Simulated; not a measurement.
# Os (Osmium) (P6_3/mmc): equation of state

Aim: energy against volume of Os (Osmium) in PBE, for its equilibrium volume and stiffness.

Everything below comes from runs of the program. Logs are shortened: lines on timing, memory, paths and dates and some standing lists are left out, and cuts for length are marked.

## Step 1: The structure

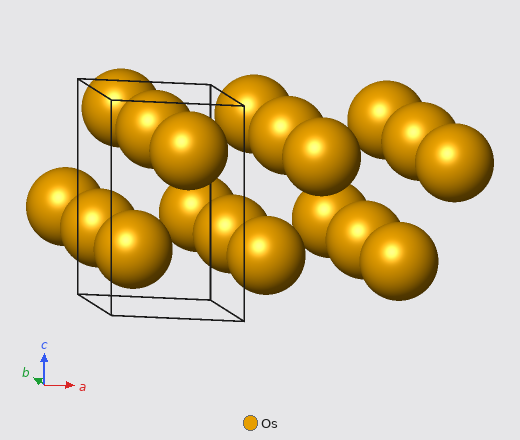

The structure, seen slightly off an axis (osmium amber).

## Step 2: Single point, PBE, 13.14 Å³/atom (volume scaled by 0.94)

The input, input.yaml:

```yaml
crystal:
  lattice:
    - [2.6782863798, 0.0, 0.0]
    - [-1.3391431899, 2.3194640436, 0.0]
    - [0.0, 0.0, 4.2315181138]
  atoms:
    - { symbol: Os, position: [0.6666666667, 0.3333333333, 0.75] }
    - { symbol: Os, position: [0.3333333333, 0.6666666667, 0.25] }
hamiltonian:
  xc: pbe
  pseudopotentials: { kind: paw }
kpoints:
  mp_grid: { grid: [11, 11, 6] }
scf:
  occupations: { method: fermi_dirac, width: 0.05 }
output:
  forces: true
  stress: true
  eigenvalues: true
```

Potentials or basis: built-in PAW.

Command:

```
$ dft run input.yaml --threads 2 --pin off --max-ram 5120MiB --backend cpu --events-out ev --progress --plain --runs-dir out
```

Standard output:

```text
Warning: RAYON_NUM_THREADS=2 ignored (pool sized by the plan → 2); use --threads N
Engine: dft, aarch64-unknown-linux-gnu
Pseudopotentials: kind: paw
Pseudopotential: Os, paw, valence charge 16, recommended cutoff 420 eV (normal), Os.paw
Functional definition: PBE
  parameter kappa = 0.804
  parameter beta = 0.06672455060314922
  exchange = pbe_x(kappa = kappa, mu = beta*pi^2/3)
  correlation = pbe_c(beta = beta)
Crystal: 2 atoms, lattice volume = 26.287 Å³
Basis set: ecut = 420 eV, 537 PW (Γ), exchange–correlation on 36×36×60 points (8 copies of the dense FFT grid, shifted against one another)
Bands: 20, of which v1, the nominal top of the filled ones, is band 16 counted from 1 (15 counted from 0)
Symmetry: 24 space group operations
Space group: P63/mmc (ITA 194), of the structure as read, at distance tolerance 3.0e-5 Å
k-points: 64 of 726
Non-local potential: Os, projectors of the file, l = 0: 3, l = 1: 2, l = 2: 2, l = 3: 1
PAW form: soft (Blöchl's): semilocal exchange-correlation on the pseudo side does not see the compensation charge
PAW one-centre angular grid: Os, 590 points (default); XC on 64 Gauss nodes
Initial density: superposition of atomic densities (neutral atoms: chi_scale 0, normalization atom), corrected by the library's trained network
Initial wavefunctions: pseudopotential atomic-orbital guess
Functional: x = pbe(κ = 0.804, μ = 0.2195149727645171), c = pbe(β = 0.06672455060314922)
SCF iter   1: F=—  HF=-22768.818570 eV  |F-HF|=—  |Δ(HF+E_count)|=         —  Δρ=9.63e-3  dr2=7.86e-3  ethr=1.77e-3  ⟨swp⟩=5.0  Hψ=5077  notcnv=0
preconditioner: auto → none  [metal: Δε(μ)=0.070 eV  Ē_g=7.457 eV  σ=0.050 eV  W_gap=0.31  n_scr=8 (ndim 8)  ℏωp=29.0 eV  f_vac=0.000  D(μ)=1.35/eV (n_scr^D=10)  sad-step TF]
SCF iter   2: F=—  HF=-22768.821342 eV  |F-HF|=—  |Δ(HF+E_count)|=   2.77e-3  Δρ=5.61e-3  dr2=2.63e-3  ethr=2.46e-5  ⟨swp⟩=1.9  Hψ=2145  notcnv=0
SCF iter   3: F=—  HF=-22768.822689 eV  |F-HF|=—  |Δ(HF+E_count)|=   1.35e-3  Δρ=2.60e-4  dr2=1.09e-5  ethr=8.23e-6  ⟨swp⟩=2.0  Hψ=1786  notcnv=0
SCF iter   4: F=—  HF=-22768.822698 eV  |F-HF|=—  |Δ(HF+E_count)|=   8.86e-6  Δρ=6.10e-5  dr2=4.06e-7  ethr=3.41e-8  ⟨swp⟩=2.8  Hψ=2283  notcnv=0
iter 5 did not close the SCF: its close was put off for the readings that it lacked (scf_convergence_deferred on its scf_iter line)
SCF iter   5: F=-22768.822698 eV  HF=-22768.822698 eV  |F-HF|=1.20e-9  |Δ(HF+E_count)|=   5.14e-8  Δρ=6.15e-6  dr2=5.21e-9  ethr=1.27e-9  ⟨swp⟩=2.9  Hψ=2259  notcnv=0
SCF iter   6: F=-22768.822698 eV  HF=-22768.822698 eV  |F-HF|=2.95e-10  |Δ(HF+E_count)|=  1.06e-10  Δρ=1.53e-6  dr2=4.21e-10  ethr=1.63e-11  ⟨swp⟩=2.2  Hψ=3915  notcnv=0
SCF 1 converged in 6 iterations: F = -22768.822698 eV  dr2 = 4.21e-10
SCF converged after 6 iterations
Free energy (F): -22768.822698 eV
Harris-Foulkes:  -22768.822698 eV  (|F-HF|=2.95e-10)
Internal energy: -22768.810772 eV  (E = F + TS)
E sigma→0 (E₀):  -22768.816735 eV
Entropy (-TS):   -0.011926 eV (-5.963 meV/atom)
Fermi energy:    27.963645 eV
--- Per-component energies (eV) ---
  E_band       = -72.308211
  E_kinetic    = 1131.487876
  E_local      = -1443.448005  (includes V_loc(G=0)·N_el)
  E_nonlocal   = -2.354720
  E_hartree    = 617.282374
  E_xc         = -536.403055
  E_vxc        = -572.165453  (∫ρ·V_xc dr)
  E_paw        = -18024.714706  (= ΣΔE_a)
  E_vpaw       = -420.391719  (= ΣTr[D̂ρ^β])
  E_aug_tail   = -0.000121  (compensation charges beyond the density's cutoff)
  E_ewald      = -4510.660414
  E_smearing   = -0.011926  (= −TS)
  E_closure    = 0.000000  (closes the sum)
  Σ components = -22768.822698   (vs F -22768.822698, Δ=0.00e0)
--- Forces (eV/Å), atoms counted from 1 ---
  atom   1  Os    -0.00000000    -0.00000000     0.00000000
  atom   2  Os     0.00000000     0.00000000     0.00000000
  max |Σ_I F_I| component: 0.00e0 eV/Å
--- Stress (GPa, compression-positive) ---
       39.337323       0.000000       0.000000
       -0.000000      39.337323       0.000000
        0.000000       0.000000      41.881186
  P = ⅓ Tr σ = 40.1853 GPa (401.853 kbar)
--- Band table (eV; the first three rows and the last of 64) ---
  k-point 0: bands = ["-58.6681", "-58.5133", "-18.8664", "-17.6992", "-17.6992", "-17.4815", "-17.4815", "-17.4208", "16.5122", "19.6074", "24.6576", "24.6576", "24.9441", "25.5927", "25.5927", "26.3055", "26.3055", "28.0677", "29.8696", "29.8696"]
  k-point 1: bands = ["-58.6578", "-58.5238", "-18.7757", "-17.6848", "-17.6848", "-17.5246", "-17.4963", "-17.4963", "16.8833", "19.6687", "24.4654", "24.4654", "24.7294", "25.3533", "25.3533", "26.8379", "26.8379", "26.9943", "29.9160", "29.9160"]
  k-point 2: bands = ["-58.6297", "-58.5523", "-18.5239", "-17.8024", "-17.6452", "-17.6452", "-17.5364", "-17.5364", "17.8811", "19.6665", "24.2707", "24.3114", "24.3114", "24.8612", "24.8612", "25.1399", "27.9247", "27.9247", "29.7476", "29.7476"]
  k-point 63: bands = ["-58.5045", "-58.5045", "-18.5882", "-18.5882", "-18.2028", "-18.2028", "-17.6758", "-17.6758", "21.4419", "21.4419", "22.7753", "22.7753", "24.3074", "24.3074", "26.5858", "26.5858", "29.9167", "29.9167", "36.2764", "36.2764"]
```

Run time: 1.4 s. Hardware: 2 threads of Arm Neoverse N1, shared host; peak memory 0.29 GiB.

Results:

| Quantity | Value |
| --- | --- |
| Free energy | -22768.8227 eV |
| Pressure | 40.2 GPa |
| Band gap on the k mesh | none (metal or under the smearing width) |

## Step 3: Single point, PBE, 13.42 Å³/atom (volume scaled by 0.96)

Edit input.yaml of step 2 so:

```diff
@@ -2,5 +2,5 @@
   lattice:
-    - [2.6782863798, 0.0, 0.0]
-    - [-1.3391431899, 2.3194640436, 0.0]
-    - [0.0, 0.0, 4.2315181138]
+    - [2.697148173, 0.0, 0.0]
+    - [-1.3485740865, 2.3357988356, 0.0]
+    - [0.0, 0.0, 4.261318519]
   atoms:
```

Potentials or basis: built-in PAW.

Command:

```
$ dft run input.yaml --threads 2 --pin off --max-ram 5120MiB --backend cpu --events-out ev --progress --plain --runs-dir out
```

Run time: 1.4 s. Hardware: 2 threads of Arm Neoverse N1, shared host; peak memory 0.29 GiB.

The run converged. Its results:

- Free energy: -22768.9423 eV
- Pressure: 28.5 GPa
- Band gap on the k mesh: none (metal or under the smearing width)

## Step 4: Single point, PBE, 13.70 Å³/atom (volume scaled by 0.98)

Edit input.yaml of step 3 so:

```diff
@@ -2,5 +2,5 @@
   lattice:
-    - [2.697148173, 0.0, 0.0]
-    - [-1.3485740865, 2.3357988356, 0.0]
-    - [0.0, 0.0, 4.261318519]
+    - [2.7157497827, 0.0, 0.0]
+    - [-1.3578748913, 2.3519083021, 0.0]
+    - [0.0, 0.0, 4.2907078513]
   atoms:
```

Command:

```
$ dft run input.yaml --threads 2 --pin off --max-ram 5120MiB --backend cpu --events-out ev --progress --plain --runs-dir out
```

It took 1.4 s on 2 threads of Arm Neoverse N1, shared host; peak memory 0.3 GiB.

The run converged. Its results:

```
Free energy            : -22769.0233 eV
Pressure               : 18.1 GPa
Band gap on the k mesh : none (metal or under the smearing width)
```

## Step 5: Single point, PBE, 13.98 Å³/atom

Edit input.yaml of step 4 so:

```diff
@@ -2,5 +2,5 @@
   lattice:
-    - [2.7157497827, 0.0, 0.0]
-    - [-1.3578748913, 2.3519083021, 0.0]
-    - [0.0, 0.0, 4.2907078513]
+    - [2.7341, 0.0, 0.0]
+    - [-1.36705, 2.3678000565, 0.0]
+    - [0.0, 0.0, 4.3197]
   atoms:
```

Potentials or basis: built-in PAW.

Command:

```
$ dft run input.yaml --threads 2 --pin off --max-ram 5120MiB --backend cpu --events-out ev --progress --plain --runs-dir out
```

Standard output:

```text
Warning: RAYON_NUM_THREADS=2 ignored (pool sized by the plan → 2); use --threads N
[... 8 set-up lines as earlier in the session ...]
Crystal: 2 atoms, lattice volume = 27.965 Å³
Basis set: ecut = 420 eV, 537 PW (Γ), exchange–correlation on 40×40×60 points (8 copies of the dense FFT grid, shifted against one another)
Bands: 20, of which v1, the nominal top of the filled ones, is band 16 counted from 1 (15 counted from 0)
[... 2 set-up lines as earlier in the session ...]
k-points: 64 of 726
[... 6 set-up lines as earlier in the session ...]
SCF iter   1: F=—  HF=-22769.065243 eV  |F-HF|=—  |Δ(HF+E_count)|=         —  Δρ=9.33e-3  dr2=8.24e-3  ethr=1.77e-3  ⟨swp⟩=4.9  Hψ=5040  notcnv=0
preconditioner: auto → none  [metal: Δε(μ)=0.042 eV  Ē_g=6.878 eV  σ=0.050 eV  W_gap=0.21  n_scr=8 (ndim 8)  ℏωp=28.1 eV  f_vac=0.000  D(μ)=1.50/eV (n_scr^D=22)  sad-step TF]
SCF iter   2: F=—  HF=-22769.068472 eV  |F-HF|=—  |Δ(HF+E_count)|=   3.23e-3  Δρ=5.45e-3  dr2=2.77e-3  ethr=2.57e-5  ⟨swp⟩=2.0  Hψ=2175  notcnv=0
SCF iter   3: F=—  HF=-22769.070012 eV  |F-HF|=—  |Δ(HF+E_count)|=   1.54e-3  Δρ=2.49e-4  dr2=9.83e-6  ethr=8.66e-6  ⟨swp⟩=2.0  Hψ=1791  notcnv=0
SCF iter   4: F=—  HF=-22769.070037 eV  |F-HF|=—  |Δ(HF+E_count)|=   2.44e-5  Δρ=5.21e-5  dr2=3.40e-7  ethr=3.07e-8  ⟨swp⟩=2.1  Hψ=1878  notcnv=0
iter 5 did not close the SCF: its close was put off for the readings that it lacked (scf_convergence_deferred on its scf_iter line)
SCF iter   5: F=-22769.070037 eV  HF=-22769.070037 eV  |F-HF|=6.00e-10  |Δ(HF+E_count)|=   4.92e-8  Δρ=5.40e-6  dr2=4.12e-9  ethr=1.06e-9  ⟨swp⟩=2.1  Hψ=1848  notcnv=0
SCF iter   6: F=-22769.070037 eV  HF=-22769.070037 eV  |F-HF|=5.82e-11  |Δ(HF+E_count)|=  1.02e-10  Δρ=9.88e-7  dr2=1.36e-10  ethr=1.29e-11  ⟨swp⟩=2.1  Hψ=4028  notcnv=0
SCF 1 converged in 6 iterations: F = -22769.070037 eV  dr2 = 1.36e-10
SCF converged after 6 iterations
Free energy (F): -22769.070037 eV
Harris-Foulkes:  -22769.070037 eV  (|F-HF|=5.82e-11)
Internal energy: -22769.056882 eV  (E = F + TS)
E sigma→0 (E₀):  -22769.063460 eV
Entropy (-TS):   -0.013155 eV (-6.577 meV/atom)
Fermi energy:    25.986774 eV
--- Per-component energies (eV) ---
  E_band       = -129.196789
  E_kinetic    = 1125.048764
  E_local      = -1565.642569  (includes V_loc(G=0)·N_el)
  E_nonlocal   = -3.698837
  E_hartree    = 651.634466
  E_xc         = -534.111390
  E_vxc        = -569.072114  (∫ρ·V_xc dr)
  E_paw        = -18023.706865  (= ΣΔE_a)
  E_vpaw       = -419.100780  (= ΣTr[D̂ρ^β])
  E_aug_tail   = -0.000169  (compensation charges beyond the density's cutoff)
  E_ewald      = -4418.580283
  E_smearing   = -0.013155  (= −TS)
  E_closure    = 0.000000  (closes the sum)
  Σ components = -22769.070037   (vs F -22769.070037, Δ=0.00e0)
--- Forces (eV/Å), atoms counted from 1 ---
  atom   1  Os     0.00000000     0.00000000     0.00000000
  atom   2  Os     0.00000000    -0.00000000     0.00000000
  max |Σ_I F_I| component: 7.40e-17 eV/Å
--- Stress (GPa, compression-positive) ---
        8.672197       0.000000       0.000000
        0.000000       8.672197      -0.000000
        0.000000      -0.000000       9.103580
  P = ⅓ Tr σ = 8.8160 GPa (88.160 kbar)
--- Band table (eV; the first three rows and the last of 64) ---
  k-point 0: bands = ["-60.5654", "-60.4485", "-20.5916", "-19.6461", "-19.6461", "-19.4673", "-19.4673", "-19.4186", "15.0748", "18.2243", "22.9744", "22.9744", "23.2283", "23.8197", "23.8197", "24.4694", "24.4694", "26.0419", "27.7307", "27.7307"]
  k-point 1: bands = ["-60.5577", "-60.4564", "-20.5173", "-19.6342", "-19.6342", "-19.5020", "-19.4794", "-19.4794", "15.4204", "18.2637", "22.7959", "22.7959", "23.0319", "23.6028", "23.6028", "24.9562", "24.9562", "25.0150", "27.7622", "27.7622"]
  k-point 2: bands = ["-60.5364", "-60.4779", "-20.3116", "-19.7259", "-19.6017", "-19.6017", "-19.5123", "-19.5123", "16.3599", "18.1925", "22.6047", "22.6526", "22.6526", "23.1547", "23.1547", "23.2988", "25.9436", "25.9436", "27.5943", "27.5943"]
  k-point 63: bands = ["-60.4423", "-60.4423", "-20.3638", "-20.3638", "-20.0502", "-20.0502", "-19.6269", "-19.6269", "19.9657", "19.9657", "21.2142", "21.2142", "22.5777", "22.5777", "24.7371", "24.7371", "27.7671", "27.7671", "33.6994", "33.6994"]
```

It took 1.4 s on 2 threads of Arm Neoverse N1, shared host; peak memory 0.29 GiB.

Results:

```
Free energy            : -22769.0700 eV
Pressure               : 8.8 GPa
Band gap on the k mesh : none (metal or under the smearing width)
```

## Step 6: Single point, PBE, 14.26 Å³/atom (volume scaled by 1.02)

Edit input.yaml of step 5 so:

```diff
@@ -2,5 +2,5 @@
   lattice:
-    - [2.7341, 0.0, 0.0]
-    - [-1.36705, 2.3678000565, 0.0]
-    - [0.0, 0.0, 4.3197]
+    - [2.7522071502, 0.0, 0.0]
+    - [-1.3761035751, 2.3834813086, 0.0]
+    - [0.0, 0.0, 4.3483081185]
   atoms:
```

Potentials or basis: built-in PAW.

Command:

```
$ dft run input.yaml --threads 2 --pin off --max-ram 5120MiB --backend cpu --events-out ev --progress --plain --runs-dir out
```

Run time: 1.4 s. Hardware: 2 threads of Arm Neoverse N1, shared host; peak memory 0.3 GiB.

Results (log left out):

* Free energy: -22769.0860 eV
* Pressure: 0.5 GPa
* Band gap on the k mesh: none (metal or under the smearing width)

## Step 7: Single point, PBE, 14.54 Å³/atom (volume scaled by 1.04)

Edit input.yaml of step 6 so:

```diff
@@ -2,5 +2,5 @@
   lattice:
-    - [2.7522071502, 0.0, 0.0]
-    - [-1.3761035751, 2.3834813086, 0.0]
-    - [0.0, 0.0, 4.3483081185]
+    - [2.770079126, 0.0, 0.0]
+    - [-1.385039563, 2.3989588936, 0.0]
+    - [0.0, 0.0, 4.3765446767]
   atoms:
```

Command:

```
$ dft run input.yaml --threads 2 --pin off --max-ram 5120MiB --backend cpu --events-out ev --progress --plain --runs-dir out
```

Run time: 1.5 s. Hardware: 2 threads of Arm Neoverse N1, shared host; peak memory 0.3 GiB.

The run converged. Its results:

- Free energy: -22769.0747 eV
- Pressure: -6.9 GPa
- Band gap on the k mesh: none (metal or under the smearing width)

## Step 8: Single point, PBE, 14.82 Å³/atom (volume scaled by 1.06)

Edit input.yaml of step 7 so:

```diff
@@ -2,5 +2,5 @@
   lattice:
-    - [2.770079126, 0.0, 0.0]
-    - [-1.385039563, 2.3989588936, 0.0]
-    - [0.0, 0.0, 4.3765446767]
+    - [2.7877234178, 0.0, 0.0]
+    - [-1.3938617089, 2.4142392985, 0.0]
+    - [0.0, 0.0, 4.404421509]
   atoms:
```

Command:

```
$ dft run input.yaml --threads 2 --pin off --max-ram 5120MiB --backend cpu --events-out ev --progress --plain --runs-dir out
```

Wall time 1.5 s (2 threads of Arm Neoverse N1, shared host); peak memory 0.3 GiB.

Results (log left out):

* Free energy: -22769.0388 eV
* Pressure: -13.5 GPa
* Band gap on the k mesh: none (metal or under the smearing width)

## Step 9: Equation of state, PBE

Potentials or basis: built-in PAW.

No new run: the results of the series are fitted here.

What came out:

```yaml
Equilibrium_volume: 14.28 Å³/atom
Bulk_modulus_at_fixed_shape_and_positions: 397 GPa
Pressure_derivative_of_the_bulk_modulus: 4.8
```

Energy against volume, from the lowest point:
| volume (Å³/atom) | energy (meV/atom) |
| --- | --- |
| 13.143 | 131.67 |
| 13.423 | 71.90 |
| 13.703 | 31.36 |
| 13.982 | 8.00 |
| 14.262 | 0.00 |
| 14.542 | 5.70 |
| 14.821 | 23.61 |

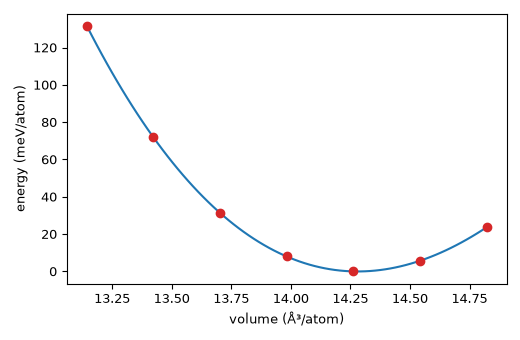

The points and the Birch-Murnaghan fit.

Caveat: the cell was scaled at fixed shape and fractional positions, which overstates the stiffness of a crystal with free parameters, most of all of layers and chains.
